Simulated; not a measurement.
## Run report: H$_{2}$O, single-point calculation

H$_{2}$O (molecule in a box, 3 atoms in the cell), computed with DFT PBE+D3(BJ), scalar-relativistic, plane waves, PAW, no spin polarisation.

The structure derives from a Materials Project entry. It belongs to a series of runs on one base structure; here: the molecular layer at its places in the relaxed adsorbed structure. Figures and captions count atoms from 1; the log counts them from 0 in places.

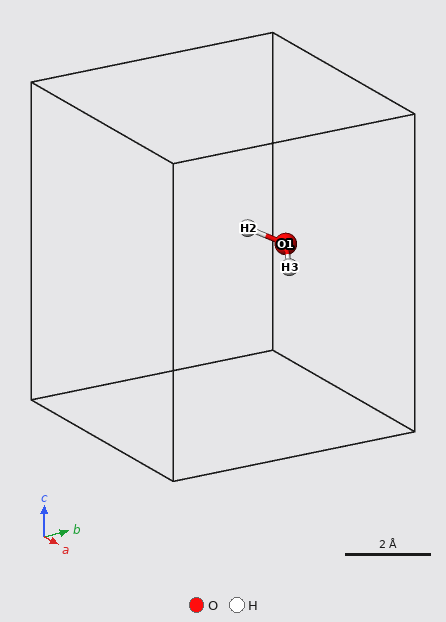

*The structure as given in the input (ball-and-stick view of the cell of the calculation, with the vacuum cut short, seen slightly off an axis; atoms are numbered from 1 in the order of the input). An atom can appear more than once, as a periodic image.*

Near neighbours in the periodic cell (some may lie outside the picture): O has 2 H at 0.98 to 1.00 Å; H has 1 O at 0.98 to 1.00 Å.

Input file
```yaml
crystal:
  lattice:
    - [9.9855424145, 0.0, 0.0]
    - [-2.4963856036, 7.1698607288, 0.0]
    - [0.0, 0.0, 25.3045191993]
  atoms:
    - { symbol: O, position: [0.6327372796, -0.2368760613, 0.5617894294] }
    - { symbol: H, position: [0.5654899427, -0.3504278919, 0.5765280169] }
    - { symbol: H, position: [0.7134572581, -0.2755658257, 0.5484725386] }
basis:
  ecutwfc: 420
kpoints:
  mp_grid: { grid: [2, 2, 1] }
hamiltonian:
  xc: pbe
  dispersion: d3bj
scf:
  occupations: { method: gaussian, width: 0.05 }
output:
  forces: true
  eigenvalues: true
  write_density: true
  volumetric_format: npy
efield:
  axis: 3
  dipole_correction: true
  ramp_width: 0.04
```

Command:
```bash
dft run input.yaml --threads 4 --pin off --max-ram 10240MiB --backend cpu --events-out ev --progress --plain --runs-dir out
```

What the program printed
```
Engine: dft, aarch64-unknown-linux-gnu
Pseudopotentials: kind: paw
Pseudopotential: O, paw, valence charge 6, recommended cutoff 420 eV (normal), O.paw
Pseudopotential: H, paw, valence charge 1, recommended cutoff 420 eV (normal), H.paw
Functional definition: PBE
  parameter kappa = 0.804
  parameter beta = 0.06672455060314922
  exchange = pbe_x(kappa = kappa, mu = beta*pi^2/3)
  correlation = pbe_c(beta = beta)
Crystal: 3 atoms, lattice volume = 1811.676 Å³
Basis set: ecut = 420 eV, 35435 PW (Γ), exchange–correlation on 144×108×360 points (8 copies of the dense FFT grid, shifted against one another)
Bands: 8, of which v1, the nominal top of the filled ones, is band 4 counted from 1 (3 counted from 0)
Symmetry: 1 space group operations
Space group: P1 (ITA 1), of the structure as read, at distance tolerance 1.2e-4 Å
k-points: 4
Non-local potential: O, projectors of the file, l = 0: 2, l = 1: 2, l = 2: 1
Non-local potential: H, projectors of the file, l = 0: 2, l = 1: 1
PAW form: soft (Blöchl's): semilocal exchange-correlation on the pseudo side does not see the compensation charge
PAW one-centre angular grid: O, 110 points (default); XC on 64 Gauss nodes
PAW one-centre angular grid: H, 110 points (default); XC on 64 Gauss nodes
Initial density: superposition of atomic densities (neutral atoms: chi_scale 0, normalization atom), corrected by the library's trained network
Initial wavefunctions: pseudopotential atomic-orbital guess
Functional: x = pbe(κ = 0.804, μ = 0.2195149727645171), c = pbe(β = 0.06672455060314922)
SCF iter   1: F=—  HF=-599.212789 eV  |F-HF|=—  |Δ(HF+E_count)|=         —  Δρ=2.67e-4  dr2=2.08e-3  ethr=1.77e-3  p=0.011 e·Å  D=1.08e-3 V/Å  ΔV_dip=-0.03 eV  dr2_dipole=9.23e-8  V_vac-E_F(+/−)=4.25/4.28 eV  ⟨swp⟩=8.2  Hψ=358  notcnv=0
efield: sawtooth ramp at fractional position 0.0425 (placed from the atoms, in the widest stretch of the axis that holds none; the zero of the levels goes with the place), width 0.0400; the density the first Hamiltonian is built on has a dipole p = 0.011 e·Å; the dipole correction subtracts the counter field D = 1.08e-3 V/Å, which shifts the + side's vacuum level by -0.03 eV against the − side's; the planar-averaged density in the ramp window peaks in size at 1.1e-7 e/Å³
preconditioner: auto → Resta (q_TF=auto, 1.105 Å⁻¹)  ε∞=1.0  [insulator: Δε(μ)=6.030 eV  Ē_g=9.845 eV  σ=0.050 eV  W_gap=1.00  n_scr=42 (ndim 8)  ℏωp=2.1 eV  f_vac=0.932  D(μ)=0.00/eV (n_scr^D=0)  ε∞_Penn≈1.0  vacuum switching on, ρ_ref=7.0e-3 e/Å³]
SCF iter   2: F=—  HF=-599.212989 eV  |F-HF|=—  |Δ(HF+E_count)|=   1.99e-4  Δρ=1.18e-4  dr2=4.44e-4  ethr=2.61e-5  p=0.011 e·Å  D=1.15e-3 V/Å  ΔV_dip=-0.03 eV  dr2_dipole=1.67e-8  V_vac-E_F(+/−)=4.21/4.23 eV  ⟨swp⟩=2.0  Hψ=88  notcnv=0
SCF iter   3: F=—  HF=-599.213504 eV  |F-HF|=—  |Δ(HF+E_count)|=   5.15e-4  Δρ=2.87e-5  dr2=1.02e-5  ethr=5.54e-6  p=0.012 e·Å  D=1.19e-3 V/Å  ΔV_dip=-0.03 eV  dr2_dipole=4.94e-10  V_vac-E_F(+/−)=4.18/4.21 eV  ⟨swp⟩=2.5  Hψ=58  notcnv=0
SCF iter   4: F=—  HF=-599.213584 eV  |F-HF|=—  |Δ(HF+E_count)|=   8.07e-5  Δρ=2.03e-5  dr2=5.68e-6  ethr=1.28e-7  p=0.012 e·Å  D=1.20e-3 V/Å  ΔV_dip=-0.03 eV  dr2_dipole=3.68e-11  V_vac-E_F(+/−)=4.17/4.20 eV  ⟨swp⟩=2.0  Hψ=55  notcnv=0
SCF iter   5: F=—  HF=-599.213602 eV  |F-HF|=—  |Δ(HF+E_count)|=   1.80e-5  Δρ=9.24e-6  dr2=1.46e-6  ethr=7.10e-8  p=0.012 e·Å  D=1.20e-3 V/Å  ΔV_dip=-0.03 eV  dr2_dipole=2.78e-13  V_vac-E_F(+/−)=4.17/4.20 eV  ⟨swp⟩=2.2  Hψ=61  notcnv=0
SCF iter   6: F=—  HF=-599.213603 eV  |F-HF|=—  |Δ(HF+E_count)|=   5.49e-7  Δρ=3.15e-6  dr2=1.76e-7  ethr=1.83e-8  p=0.012 e·Å  D=1.20e-3 V/Å  ΔV_dip=-0.03 eV  dr2_dipole=3.94e-13  V_vac-E_F(+/−)=4.17/4.20 eV  ⟨swp⟩=2.8  Hψ=52  notcnv=0
SCF iter   7: F=-599.213603 eV  HF=-599.213603 eV  |F-HF|=5.62e-9  |Δ(HF+E_count)|=   2.67e-7  Δρ=2.20e-7  dr2=6.16e-10  ethr=1.25e-9  p=0.012 e·Å  D=1.20e-3 V/Å  ΔV_dip=-0.03 eV  dr2_dipole=3.56e-14  V_vac-E_F(+/−)=4.17/4.20 eV  ⟨swp⟩=14.0  Hψ=269  notcnv=0
SCF 1 converged in 7 iterations: F = -599.213603 eV  dr2 = 6.16e-10
  greatest PAW one-centre occupation: 0.867 electrons in one spin orbital (limit 2), on the O atom at site 0 (counted from 0), in its partial waves of l = 0
SCF converged after 7 iterations
Free energy (F): -599.213603 eV
Harris-Foulkes:  -599.213603 eV  (|F-HF|=5.62e-9)
Internal energy: -599.213603 eV  (E = F + TS)
E sigma→0 (E₀):  -599.213603 eV
Fermi energy:    -4.110372 eV
Dipole field:    D = 0.001202 V/Å  (p = 0.012038 e·Å, saw-weighted, corrected)
Work function:   Φ+ = 4.1700 eV   Φ− = 4.2004 eV
Levels:          The Fermi level and band energies are counted from a zero that moves with the ramp; work functions are not
--- Per-component energies (eV) ---
  E_band       = -108.414388
  E_kinetic    = 200.976820
  E_local      = -1283.524908  (includes V_loc(G=0)·N_el)
  E_nonlocal   = 51.388408
  E_hartree    = 537.727284
  E_xc         = -90.321387
  E_vxc        = -115.345791  (∫ρ·V_xc dr)
  E_paw        = -159.409844  (= ΣΔE_a)
  E_vpaw       = -37.364164  (= ΣTr[D̂ρ^β])
  E_aug_tail   = -0.000007  (compensation charges beyond the density's cutoff)
  E_efield     = 0.000007  (sawtooth field / dipole correction)
  E_vefield    = 0.000144  (∫n·V_field dr)
  E_ewald      = 143.960023
  E_disp       = -0.010000  (pairwise vdW)
  E_smearing   = -0.000000  (= −TS)
  E_closure    = 0.000000  (closes the sum)
  Σ components = -599.213603   (vs F -599.213603, Δ=0.00e0)
--- Forces (eV/Å), atoms counted from 1 ---
  atom   1  O      1.11427713    -0.47623618    -0.37952254
  atom   2  H      0.22720771     0.18844906    -0.14887135
  atom   3  H     -1.34149155     0.28777338     0.52839997
  max |Σ_I F_I| component: 1.37e-5 eV/Å
--- Band table (eV) ---
  k-point 0: bands = ["-24.9986", "-12.8640", "-9.2194", "-7.1249", "-1.0965", "0.1158", "0.1482", "0.6435"]
  k-point 1: bands = ["-24.9986", "-12.8640", "-9.2202", "-7.1248", "-0.8398", "0.3943", "0.7237", "0.8380"]
  k-point 2: bands = ["-24.9986", "-12.8640", "-9.2194", "-7.1249", "-0.9955", "0.0709", "0.4969", "0.5410"]
  k-point 3: bands = ["-24.9986", "-12.8639", "-9.2202", "-7.1247", "-0.8234", "0.4405", "0.7027", "0.8853"]
```

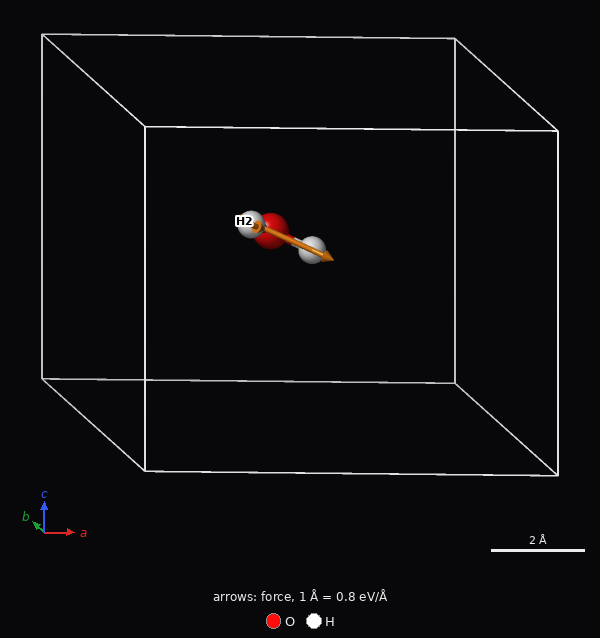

*Forces on the atoms as orange arrows (ball-and-stick view of the cell of the calculation, with the vacuum cut short, seen slightly off an axis; atoms are numbered from 1 in the order of the input).*

The largest act on H3 (1.47 eV/Å); O1 (1.27 eV/Å). The geometry is not a stationary point of this energy.

Key numbers

- outcome: converged
- electrons treated: 8
- free energy: −599.2136 eV
- Fermi energy: −4.110 eV
- gap on the k-point mesh: 6.03 eV
- largest force (length of the vector): 1.470 eV/Å
- hardware: 4 threads of Arm Neoverse V1, 24 GiB of memory available, shared host
- wall time: 3 s (CPU time 11 s)
- peak memory: 1.2 GiB
